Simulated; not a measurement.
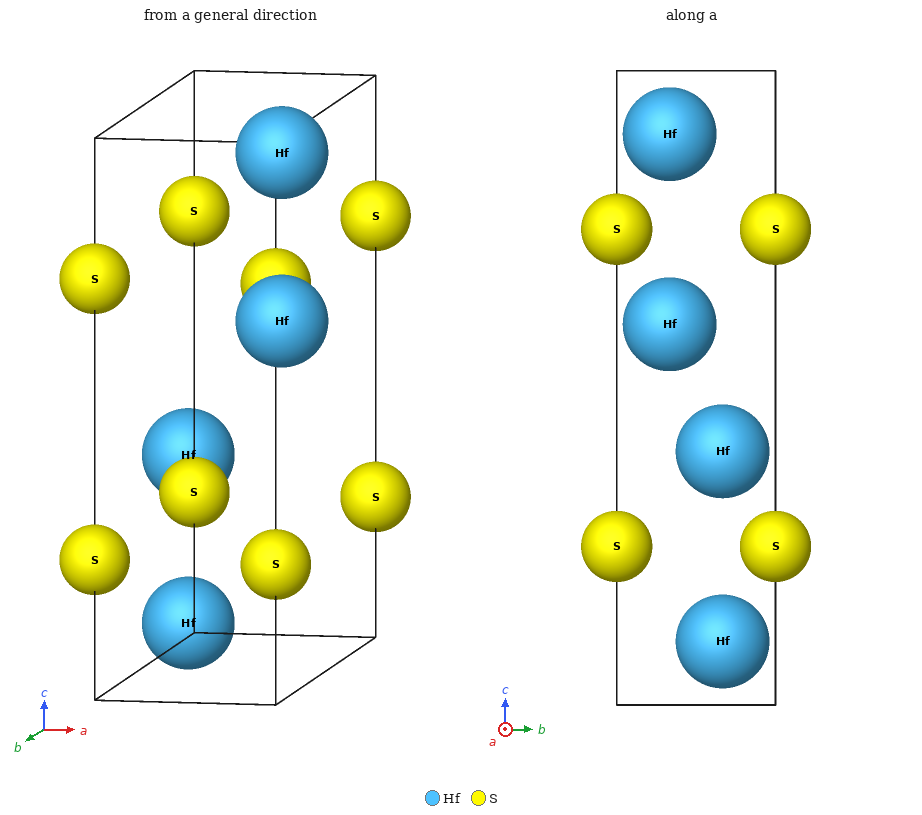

The figure gives a spheres-only picture of the atoms, viewed from a general direction and along the a axis. One conventional unit cell is framed, with atoms on its boundary repeated.

### What is the chemical formula?

Hf2S. The cell holds 4 Hf, 2 S, counting shared atoms by their share.

### Identify the Bravais lattice.

Primitive hexagonal.

### Which space group does it belong to?

P6_3/mmc (No. 194), with Hf on 4f and S on 2b.

Provenance: a structure listed in the Materials Project. It was relaxed at fixed volume with the program, DFT r2SCAN, scalar-relativistic, plane waves, PAW.

Cost: the r2SCAN fixed-volume relaxation behind this took 3.8 min (wall time) on one thread of Intel Xeon at 2.7 GHz. Shared host; development build.
